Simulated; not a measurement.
## From Ge to C

System: Ge (P6₃/mmc, 4 atoms in the cell).
Method of run 1: DFT PBEsol, scalar-relativistic, plane waves, PAW, no spin polarisation.
System of run 2: C (P6₃/mmc, 4 atoms in the cell).

On run 1: The structure derives from a Materials Project entry. On run 2: The structure was made by swapping elements on the sites of another compound; it need not be a known phase. It belongs to a series of runs on one base structure; here: Ge -> C on all its sites. Text and figures count atoms from 1; the logs count them from 0 in places.

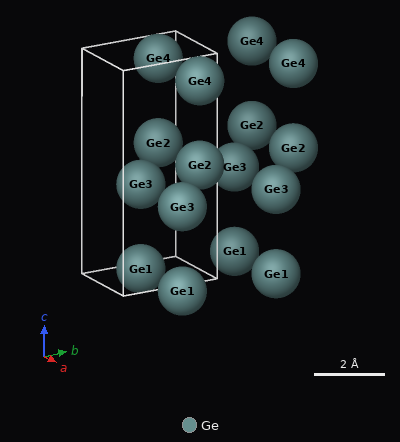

Fig. 1: The structure (spheres-only view of the cell of the calculation, repeated 2 × 2 × 1, seen slightly off an axis; atoms are numbered from 1 in the order of the input).

### Input file, run 1
```yaml
crystal:
  lattice:
    - [3.9975858431, 0.0, 0.0]
    - [-1.9987929216, 3.462010894, 0.0]
    - [0.0, 0.0, 6.59937795]
  atoms:
    - { symbol: Ge, position: [0.66666667, 0.33333333, 0.06290125] }
    - { symbol: Ge, position: [0.33333333, 0.66666667, 0.56290125] }
    - { symbol: Ge, position: [0.66666667, 0.33333333, 0.43709875] }
    - { symbol: Ge, position: [0.33333333, 0.66666667, 0.93709875] }
basis:
  ecutwfc: 420
kpoints:
  mp_grid: { grid: [6, 6, 4] }
hamiltonian:
  xc: pbesol
scf:
  occupations: { method: gaussian, width: 0.1 }
output:
  forces: true
  stress: true
  eigenvalues: true
```

Command:
```bash
dft run input.yaml --threads 1 --pin off --max-ram 2560MiB --backend cpu --events-out ev --progress --plain --runs-dir out
```

Hardware: 1 thread of Intel Xeon @ 2.50GHz (Skylake/Cascade Lake), 64 GiB of memory available, shared host.

### Output, shortened to warnings, some set-up lines, iterations and results (run 1)
```
Basis set: ecut = 420 eV, 1763 PW (Γ), exchange–correlation on 54×54×90 points (8 copies of the dense FFT grid, shifted against one another)
Symmetry: 24 space group operations
k-points: 21 of 144
Initial density: superposition of atomic densities (neutral atoms: chi_scale 0, normalization atom), corrected by the library's trained network
[...]
SCF iter   1: F=—  HF=-17013.885979 eV  |F-HF|=—  |Δ(HF+E_count)|=         —  Δρ=2.16e-3  dr2=4.60e-3  ethr=1.77e-3  ⟨swp⟩=5.8  Hψ=2712  notcnv=0  defer=1
SCF iter   2: F=—  HF=-17013.882792 eV  |F-HF|=—  |Δ(HF+E_count)|=   3.19e-3  Δρ=1.56e-3  dr2=2.49e-3  ethr=8.21e-6  ⟨swp⟩=2.0  Hψ=1454  notcnv=0  defer=1
SCF iter   3: F=—  HF=-17013.883012 eV  |F-HF|=—  |Δ(HF+E_count)|=   2.20e-4  Δρ=9.86e-4  dr2=3.73e-4  ethr=4.44e-6  ⟨swp⟩=2.0  Hψ=1277  notcnv=0  defer=1
SCF iter   4: F=—  HF=-17013.882503 eV  |F-HF|=—  |Δ(HF+E_count)|=   5.09e-4  Δρ=2.68e-4  dr2=1.09e-4  ethr=6.67e-7  ⟨swp⟩=2.0  Hψ=1277  notcnv=0  defer=1
SCF iter   5: F=—  HF=-17013.882536 eV  |F-HF|=—  |Δ(HF+E_count)|=   3.35e-5  Δρ=1.91e-4  dr2=2.64e-5  ethr=1.94e-7  ⟨swp⟩=3.0  Hψ=1286  notcnv=0  defer=1
SCF iter   6: F=—  HF=-17013.882473 eV  |F-HF|=—  |Δ(HF+E_count)|=   6.33e-5  Δρ=3.91e-5  dr2=1.48e-6  ethr=4.72e-8  ⟨swp⟩=3.0  Hψ=1285  notcnv=0  defer=1
SCF iter   7: F=—  HF=-17013.882474 eV  |F-HF|=—  |Δ(HF+E_count)|=   1.12e-6  Δρ=1.47e-5  dr2=1.59e-7  ethr=2.65e-9  ⟨swp⟩=2.0  Hψ=1278  notcnv=0  defer=1
SCF iter   8: F=-17013.882474 eV  HF=-17013.882474 eV  |F-HF|=2.43e-8  |Δ(HF+E_count)|=   2.90e-8  Δρ=5.11e-6  dr2=1.57e-8  ethr=1.79e-10  ⟨swp⟩=6.9  Hψ=2506  notcnv=0
SCF 1 converged in 8 iterations: F = -17013.882474 eV  dr2 = 1.57e-8
SCF converged after 8 iterations
Free energy (F): -17013.882474 eV
Harris-Foulkes:  -17013.882474 eV  (|F-HF|=2.43e-8)
Internal energy: -17013.881401 eV  (E = F + TS)
E sigma→0 (E₀):  -17013.881938 eV
Entropy (-TS):   -0.001073 eV (-0.268 meV/atom)
Fermi energy:    8.368475 eV
--- Per-component energies (eV) ---
  E_band       = -610.254813
  E_kinetic    = 446.151016
  E_local      = -9927.781080  (includes V_loc(G=0)·N_el)
  E_nonlocal   = 1680.768887
  E_hartree    = 4351.546968
  E_xc         = -299.774005
  E_vxc        = -258.810125  (∫ρ·V_xc dr)
  E_paw        = -7916.740783  (= ΣΔE_a)
  E_vpaw       = -1253.691291  (= ΣTr[D̂ρ^β])
  E_aug_tail   = 0.001418  (compensation charges beyond the density's cutoff)
  E_ewald      = -5351.725568
  E_core_change = 3.671745  (= ΣΔE_core)
  E_smearing   = -0.001073  (= −TS)
  E_closure    = -0.000000  (closes the sum)
  Σ components = -17013.882474   (vs F -17013.882474, Δ=0.00e0)
--- Forces (eV/Å), atoms counted from 1 ---
  atom   1  Ge     0.00000000     0.00000000     0.00578057
  atom   2  Ge    -0.00000000    -0.00000000     0.00578057
  atom   3  Ge     0.00000000     0.00000000    -0.00578057
  atom   4  Ge    -0.00000000    -0.00000000    -0.00578057
  max |Σ_I F_I| component: 1.39e-17 eV/Å
--- Stress (GPa, compression-positive) ---
        0.276674      -0.000000       0.000000
       -0.000000       0.276674       0.000000
        0.000000       0.000000      -0.411121
  P = ⅓ Tr σ = 0.0474 GPa (0.474 kbar)
```

For run 2 the input was changed thus:
```diff
-    - [3.9975858431, 0.0, 0.0]
-    - [-1.9987929216, 3.462010894, 0.0]
-    - [0.0, 0.0, 6.59937795]
+    - [2.9929079074, 0.0, 0.0]
+    - [-1.4964539537, 2.591934279, 0.0]
+    - [0.0, 0.0, 4.9393225211]
-    - { symbol: Ge, position: [0.66666667, 0.33333333, 0.06290125] }
-    - { symbol: Ge, position: [0.33333333, 0.66666667, 0.56290125] }
-    - { symbol: Ge, position: [0.66666667, 0.33333333, 0.43709875] }
-    - { symbol: Ge, position: [0.33333333, 0.66666667, 0.93709875] }
+    - { symbol: C, position: [0.6666666667, 0.3333333333, 0.0629118566] }
+    - { symbol: C, position: [0.3333333333, 0.6666666667, 0.5629118566] }
+    - { symbol: C, position: [0.6666666667, 0.3333333333, 0.4370881434] }
+    - { symbol: C, position: [0.3333333333, 0.6666666667, 0.9370881434] }
```

How does run 2 compare with run 1?

The total energies belong to different systems, so their difference says nothing on which is more stable or more accurate. The gap on the mesh goes from 0.11 to 2.63 eV. The pressure goes from 0.05 to −83.86 GPa. The largest force goes from 0.006 to 0.239 eV/Å. The volume per atom goes from 22.83 to 9.58 Å³. The SCF takes 6 iterations against 8. The plane waves at Γ go from 1763 to 725.

### Output, shortened to warnings, some set-up lines, iterations and results (run 2)
```
Basis set: ecut = 420 eV, 725 PW (Γ), exchange–correlation on 48×48×72 points (8 copies of the dense FFT grid, shifted against one another)
Symmetry: 24 space group operations
k-points: 21 of 144
Initial density: superposition of atomic densities (neutral atoms: chi_scale 0, normalization atom), corrected by the library's trained network
[...]
SCF iter   1: F=—  HF=-980.074186 eV  |F-HF|=—  |Δ(HF+E_count)|=         —  Δρ=6.55e-3  dr2=1.62e-2  ethr=1.77e-3  ⟨swp⟩=4.1  Hψ=1195  notcnv=0
SCF iter   2: F=—  HF=-980.069128 eV  |F-HF|=—  |Δ(HF+E_count)|=   5.06e-3  Δρ=2.54e-3  dr2=2.47e-3  ethr=1.01e-4  ⟨swp⟩=2.0  Hψ=567  notcnv=0
SCF iter   3: F=—  HF=-980.069116 eV  |F-HF|=—  |Δ(HF+E_count)|=   1.20e-5  Δρ=2.47e-4  dr2=1.69e-5  ethr=1.55e-5  ⟨swp⟩=3.0  Hψ=453  notcnv=0
SCF iter   4: F=—  HF=-980.069157 eV  |F-HF|=—  |Δ(HF+E_count)|=   4.11e-5  Δρ=3.06e-5  dr2=2.62e-7  ethr=1.06e-7  ⟨swp⟩=2.2  Hψ=410  notcnv=0
SCF iter   5: F=-980.069157 eV  HF=-980.069157 eV  |F-HF|=1.47e-9  |Δ(HF+E_count)|=   4.17e-8  Δρ=6.36e-6  dr2=1.01e-8  ethr=1.63e-9  ⟨swp⟩=2.7  Hψ=430  notcnv=0
SCF iter   6: F=-980.069157 eV  HF=-980.069157 eV  |F-HF|=2.05e-12  |Δ(HF+E_count)|=  4.14e-10  Δρ=1.93e-7  dr2=5.69e-12  ethr=6.30e-11  ⟨swp⟩=1.2  Hψ=784  notcnv=0
SCF 1 converged in 6 iterations: F = -980.069157 eV  dr2 = 5.69e-12
SCF converged after 6 iterations
Free energy (F): -980.069157 eV
Harris-Foulkes:  -980.069157 eV  (|F-HF|=2.05e-12)
Internal energy: -980.069157 eV  (E = F + TS)
E sigma→0 (E₀):  -980.069157 eV
Fermi energy:    7.064420 eV
--- Per-component energies (eV) ---
  E_band       = -13.031802
  E_kinetic    = 310.474139
  E_local      = -324.914195  (includes V_loc(G=0)·N_el)
  E_nonlocal   = 100.865651
  E_hartree    = 70.430586
  E_xc         = -177.141013
  E_vxc        = -219.505487  (∫ρ·V_xc dr)
  E_paw        = -376.281988  (= ΣΔE_a)
  E_vpaw       = -20.813133  (= ΣTr[D̂ρ^β])
  E_aug_tail   = 0.000024  (compensation charges beyond the density's cutoff)
  E_ewald      = -583.586762
  E_core_change = 0.084402  (= ΣΔE_core)
  E_smearing   = -0.000000  (= −TS)
  E_closure    = 0.000000  (closes the sum)
  Σ components = -980.069157   (vs F -980.069157, Δ=0.00e0)
--- Forces (eV/Å), atoms counted from 1 ---
  atom   1  C      0.00000000     0.00000000    -0.23939227
  atom   2  C      0.00000000    -0.00000000    -0.23939227
  atom   3  C     -0.00000000     0.00000000     0.23939227
  atom   4  C      0.00000000    -0.00000000     0.23939227
  max |Σ_I F_I| component: 9.25e-17 eV/Å
--- Stress (GPa, compression-positive) ---
      -84.433020      -0.000000       0.000000
       -0.000000     -84.433020       0.000000
        0.000000       0.000000     -82.712108
  P = ⅓ Tr σ = -83.8594 GPa (-838.594 kbar)
```

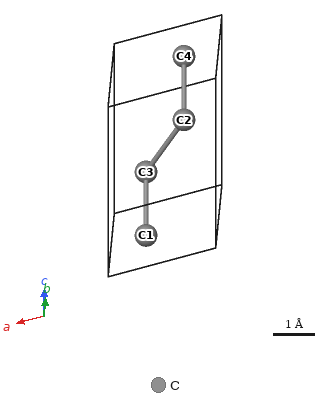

Fig. 2: The input structure of run 2 (ball-and-stick view of the cell of the calculation, seen at an oblique angle; atoms are numbered from 1 in the order of the input).

### The two runs side by side

| quantity | run 1 | run 2 |
| --- | --- | --- |
| outcome | converged | converged |
| free energy per atom (eV) | −4253.4706 | −245.0173 |
| gap on the mesh (eV) | 0.11 | 2.63 |
| pressure (GPa) | 0.05 | −83.86 |
| volume per atom (Å³) | 22.83 | 9.58 |
| largest force (eV/Å) | 0.006 | 0.239 |
| SCF iterations | 8 | 6 |
| irreducible k-points | 21 | 21 |
| plane waves at Γ | 1763 | 725 |
| wall time (shared host) | 3.9 s | 1.2 s |

For run 2: The cell is under a tension of 84 GPa at this level, so it is not at its volume of zero pressure.
